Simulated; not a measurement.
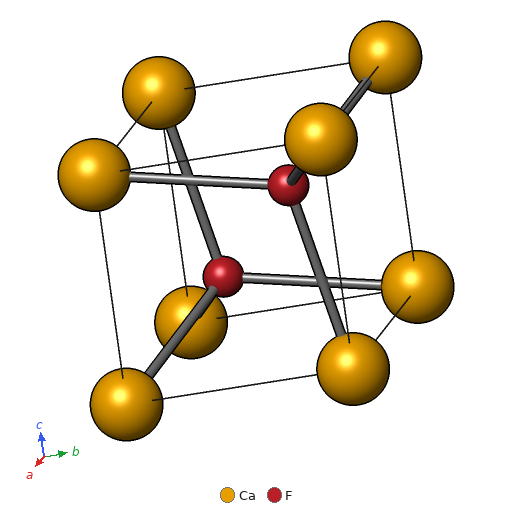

System: CaF₂, space group Fm-3m (No. 225). The picture shows the cell.

The given structure:
```yaml
crystal:
  lattice:
    - [0.00000, 2.73100, 2.73100]
    - [2.73100, 0.00000, 2.73100]
    - [2.73100, 2.73100, 0.00000]
  atoms:
    - { symbol: Ca, position: [0.00000, 0.00000, 0.00000] }
    - { symbol: F, position: [0.75000, 0.75000, 0.75000] }
    - { symbol: F, position: [0.25000, 0.25000, 0.25000] }
```

Computed with an electronic-structure code: plane-wave DFT, no spin polarisation; elastic constants in Voigt order on the axes of the given cell. Level: r2SCAN.

| setting | value |
| --- | --- |
| k mesh | 7×7×7 |
| occupations | fixed |
| potentials | built-in PAW |
| wave cutoff | 500 eV |
| density cutoff | 2000 eV |
| program settings | xc grid level 4, xc grid task forces |

Predict the Young's modulus as a function of direction in the xy, xz and yz planes.

Over all directions E runs from 90 to 147 GPa, a ratio of 1.64. E is 147 GPa along x, y and z alike, and 90 GPa along the body diagonal x + y + z. The Hill averages are K = 85 GPa and G = 43 GPa; K/G = 1.97.

Stiffness matrix C (GPa), Voigt order:
```
       xx     yy     zz    yz    xz    xy
xx  165.4   44.1   44.1   0.0   0.0   0.0
yy   44.1  165.4   44.1   0.0   0.0   0.0
zz   44.1   44.1  165.4   0.0   0.0   0.0
yz    0.0    0.0    0.0  33.9   0.0   0.0
xz    0.0    0.0    0.0   0.0  33.9   0.0
xy    0.0    0.0    0.0   0.0   0.0  33.9
```

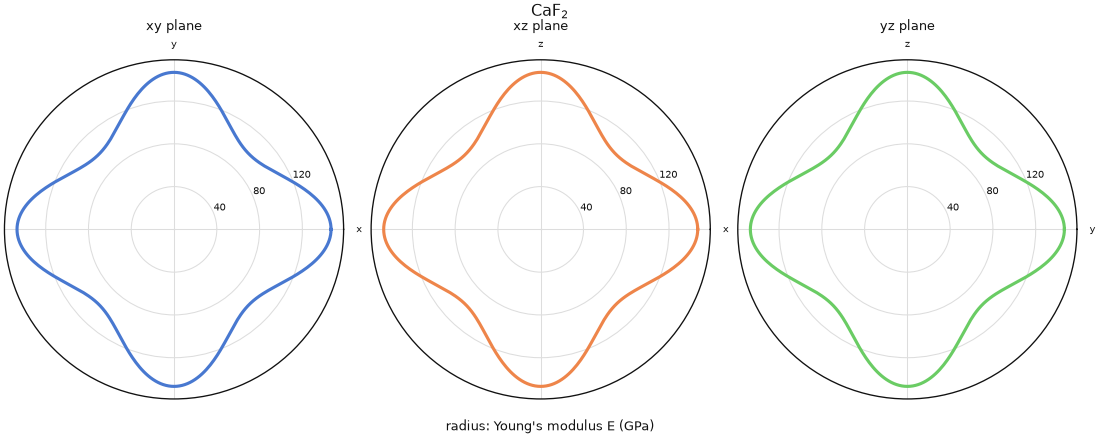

Cost: the r2SCAN elastic-constant run behind this (3 atoms in its input) took 20 s of wall time on 2 threads of Arm Neoverse V1, with a peak memory of 0.47 GiB. Command: `dft run input.yaml --threads 2 --pin off --max-ram 5120MiB --backend cpu --events-out ev --progress --plain --runs-dir out`. The host was shared, so the time is rough. The program was a development build.
